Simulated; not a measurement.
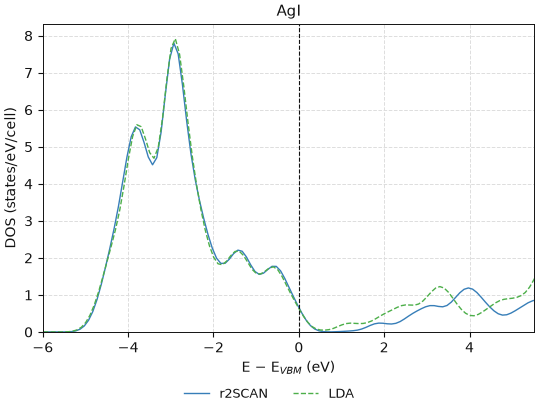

Total densities of states of rocksalt AgI, space group Fm-3m, 2 atoms in the primitive cell (cubic a = 6.169 Å), by two methods on the same cell. The DOS curves are built from the levels of the k mesh with Gaussians 0.55 eV wide, which also blur the band edges; ripples of that width can come from the mesh. Each is counted from its own valence-band top.

How do the methods compare?

Answer. r2SCAN gives a gap of 1.25 eV and LDA gives a gap of 0.52 eV.

Settings. r2SCAN: built-in PAW, no spin polarisation, no spin-orbit coupling, 8×8×8 k mesh, 500 eV cutoff, Fermi-Dirac smearing of 0.05 eV. LDA: built-in PAW, no spin polarisation, no spin-orbit coupling, 8×8×8 k mesh, 420 eV cutoff, Fermi-Dirac smearing of 0.05 eV.

Gaps are the smallest over all k points computed. The cell is at −1 GPa in r2SCAN and −5 GPa in LDA. Spin-orbit coupling is left out, which matters for I. The PAW data sets were made with another functional. LDA, GGA and most meta-GGA functionals understate gaps. The usual form of AgI is wurtzite or zincblende.

Wall time of the runs with 2 atoms in the input: r2SCAN band structure, 5.5 s on 2 threads of Intel Xeon Platinum 8488C (Sapphire Rapids); LDA band structure, 6.5 s on one thread of Intel Xeon at 2.3 GHz. This isn't a like-for-like benchmark. The hosts were shared, and the program was a development build.
